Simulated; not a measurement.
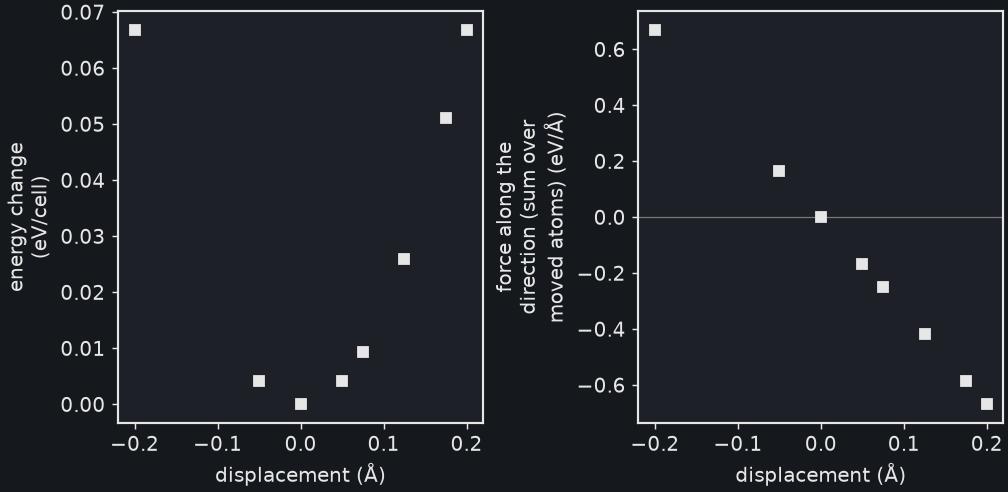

The picture above shows the energy change and force along the direction (sum over moved atoms) against displacement for MgAu, space group Pm-3m (No. 221).

Structure:
```xyz
2
Lattice="3.2590 0.0000 0.0000 0.0000 3.2590 0.0000 0.0000 0.0000 3.2590" Properties=species:S:1:pos:R:3 pbc="T T T"
Mg    1.6295    1.6295    1.6295
Au    0.0000    0.0000    0.0000
```

How it was computed, with an electronic-structure code: all atoms of one element of a crystal moved along a line, all else fixed, by plane-wave density functional theory with PAW datasets, free energies less that of the undisturbed cell; scalar-relativistic. Level: PBEsol, no spin polarisation.

wave cutoff 420 eV; k mesh 14×14×14; occupations Gaussian; smearing width 0.15 eV; k shift (0, 0, 0) (mesh steps); start as given; moved element Au; direction (−1, 0, 0) (Cartesian unit vector).

The points at displacement −0.15, −0.05, 0.1 and 0.2 follow from computed ones by symmetry.

The points at displacement −0.150 Å, −0.100 Å, 0.025 Å, 0.100 Å and 0.150 Å are left out of the plot. What values does the calculation give there?

```json
{"displacement (Å)": "-0.150", "energy change (eV/cell)": "0.0375", "force along the direction (sum over moved atoms) (eV/Å)": "0.50"}
{"displacement (Å)": "-0.100", "energy change (eV/cell)": "0.0167", "force along the direction (sum over moved atoms) (eV/Å)": "0.33"}
{"displacement (Å)": "0.025", "energy change (eV/cell)": "0.0010", "force along the direction (sum over moved atoms) (eV/Å)": "-0.08"}
{"displacement (Å)": "0.100", "energy change (eV/cell)": "0.0167", "force along the direction (sum over moved atoms) (eV/Å)": "-0.33"}
{"displacement (Å)": "0.150", "energy change (eV/cell)": "0.0375", "force along the direction (sum over moved atoms) (eV/Å)": "-0.50"}
```

Note: reference crystal is not relaxed.

Cost: 9 of the runs behind this (PBEsol single point; inputs of 2 atoms) took 4 to 23 s of wall time each (median 15 s), on one thread of Arm Neoverse V1 or Arm Neoverse V2. Launch command: `dft run input.yaml --threads 1 --pin off --max-ram 2560MiB --backend cpu --events-out ev --progress --plain --runs-dir out`. The hosts were shared, so the times are rough. The program was a development build.
